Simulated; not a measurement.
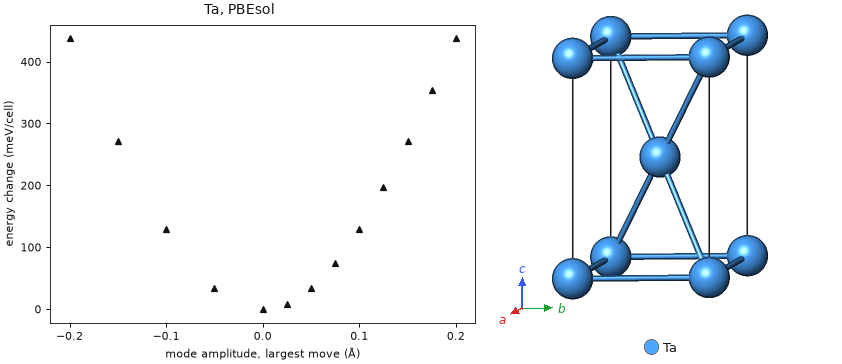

The picture above shows the energy change against mode amplitude for Ta, space group Im-3m (No. 229). The cell is drawn beside the plot.

Structure:
```
CELL_PARAMETERS angstrom
-1.65128 1.65128 1.65128
1.65128 -1.65128 1.65128
3.30256 3.30256 0.00000
ATOMIC_POSITIONS crystal
Ta 0.00000 0.00000 0.00000
Ta 0.50000 0.50000 0.50000
```

Displacement pattern for amplitude 1 (x, y, z for each atom, in the order of the cell):
```tsv
atom	x	y	z
Ta1	0.00	0.00	1.00
Ta2	0.00	0.00	-1.00
```

How it was computed, with an electronic-structure code: a normal mode of the cell frozen into a crystal at growing amplitude, by plane-wave density functional theory with PAW datasets, free energies less that of the undisturbed cell, pressure positive in compression; scalar-relativistic. Level: PBEsol, no spin polarisation.

- wave cutoff: 420 eV
- k mesh: 18×18×10
- occupations: Gaussian
- smearing width: 0.15 eV
- k shift: (0, 0, 0) (mesh steps)
- start: as given

The points at mode amplitude −0.15, −0.05, 0.1 and 0.2 follow from computed ones by symmetry.

From this curve and the settings, what does the calculation give for the force along the mode and pressure at the same points?

The force along the mode falls from 3.37 eV/Å at mode amplitude −0.200 Å to −3.37 eV/Å at 0.200 Å, and changes sign near 0.000 Å. The pressure goes from −1.421 GPa at mode amplitude −0.200 Å to −1.421 GPa at 0.200 Å, not monotonically, with a low of −3.902 GPa at 0.000 Å.

```json
{"mode amplitude, largest move (Å)": "-0.200", "force along the mode (eV/Å)": "3.37", "pressure (GPa)": "-1.421"}
{"mode amplitude, largest move (Å)": "-0.150", "force along the mode (eV/Å)": "3.17", "pressure (GPa)": "-2.417"}
{"mode amplitude, largest move (Å)": "-0.100", "force along the mode (eV/Å)": "2.45", "pressure (GPa)": "-3.190"}
{"mode amplitude, largest move (Å)": "-0.050", "force along the mode (eV/Å)": "1.33", "pressure (GPa)": "-3.716"}
{"mode amplitude, largest move (Å)": "0.000", "force along the mode (eV/Å)": "0.00", "pressure (GPa)": "-3.902"}
{"mode amplitude, largest move (Å)": "0.025", "force along the mode (eV/Å)": "-0.68", "pressure (GPa)": "-3.855"}
{"mode amplitude, largest move (Å)": "0.050", "force along the mode (eV/Å)": "-1.33", "pressure (GPa)": "-3.716"}
{"mode amplitude, largest move (Å)": "0.075", "force along the mode (eV/Å)": "-1.94", "pressure (GPa)": "-3.490"}
{"mode amplitude, largest move (Å)": "0.100", "force along the mode (eV/Å)": "-2.45", "pressure (GPa)": "-3.190"}
{"mode amplitude, largest move (Å)": "0.125", "force along the mode (eV/Å)": "-2.86", "pressure (GPa)": "-2.831"}
{"mode amplitude, largest move (Å)": "0.150", "force along the mode (eV/Å)": "-3.17", "pressure (GPa)": "-2.417"}
{"mode amplitude, largest move (Å)": "0.175", "force along the mode (eV/Å)": "-3.34", "pressure (GPa)": "-1.952"}
{"mode amplitude, largest move (Å)": "0.200", "force along the mode (eV/Å)": "-3.37", "pressure (GPa)": "-1.421"}
```

Keep in mind: reference crystal is not relaxed.

Cost: 9 of the runs behind this (PBEsol single point; inputs of 2 atoms) took 7.4 to 10 s of wall time each (median 7.8 s), on 2 threads of Intel Xeon Platinum 8259CL (Skylake/Cascade Lake). Launch command: `dft run input.yaml --threads 2 --pin off --max-ram 5120MiB --backend cpu --events-out ev --progress --plain --runs-dir out`. The hosts were shared, and the program was a development build.
